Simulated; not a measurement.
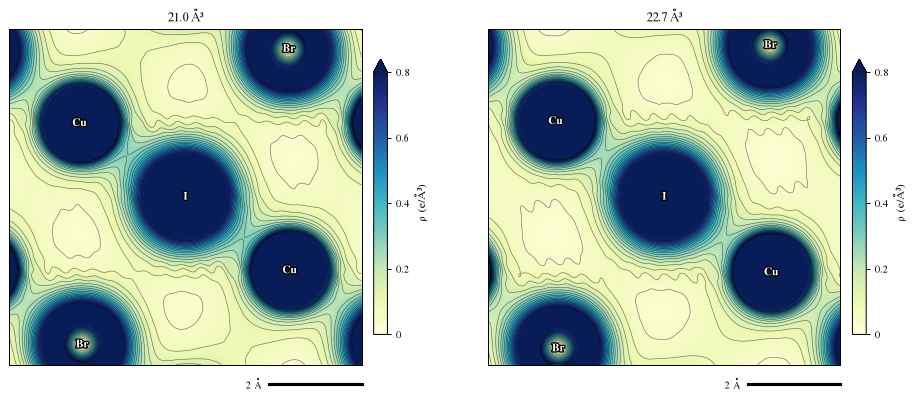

Cu₂IBr. The valence pseudo-density of cells scaled evenly to different volumes (given per atom above each panel), on the (101̄) plane of each (indices in the axes of the cell below), at one length scale and on one colour scale.

A structure from a database of computed crystals, not necessarily the ambient phase.

Computed with an electronic-structure code, Kohn-Sham DFT of a periodic cell, PBE, built-in PAW.

The largest cell:

```
CELL_PARAMETERS angstrom
4.01428 0.00000 0.00000
-2.00714 1.15882 6.51290
2.00714 -3.47647 0.00000
ATOMIC_POSITIONS crystal
I 0.00000 0.00000 0.00000
Br 0.50000 0.50000 0.50000
Cu 0.24903 0.74709 0.24903
Cu 0.75097 0.25291 0.75097
```

| volume (Å³/atom) | Cu–I contact in the plane (Å) | ρ at its midpoint (e/Å³) | pressure (GPa) | 
| --- | --- | --- | --- |
| 21.01 | 2.770 | 0.317 | 1.9 | 
| 22.29 | 2.825 | ? | ? | 
| 22.72 | 2.843 | 0.280 | −1.8 | 

### Estimate the missing row, and compare with the calculation.

Over the known rows ln ρ falls by 1.70 per Å of Cu–I distance (the line through the two), which gives 0.289 e/Å³ at 2.825 Å; the calculation gives 0.289 e/Å³. For the pressure, a straight line in volume between the neighbouring rows gives −0.9 GPa; the calculation gives −1.1.

Time and hardware: 3 timed runs behind this (PBE single point; inputs of 4 atoms) needed 12 to 16 s of wall time each, on 2 threads of Intel Xeon at 2.5 GHz (Skylake/Cascade Lake). Launch command: `dft run input.yaml --threads 2 --pin off --max-ram 5120MiB --backend cpu --events-out ev --progress --plain --runs-dir out`. The hosts were shared, and the program was a development build.
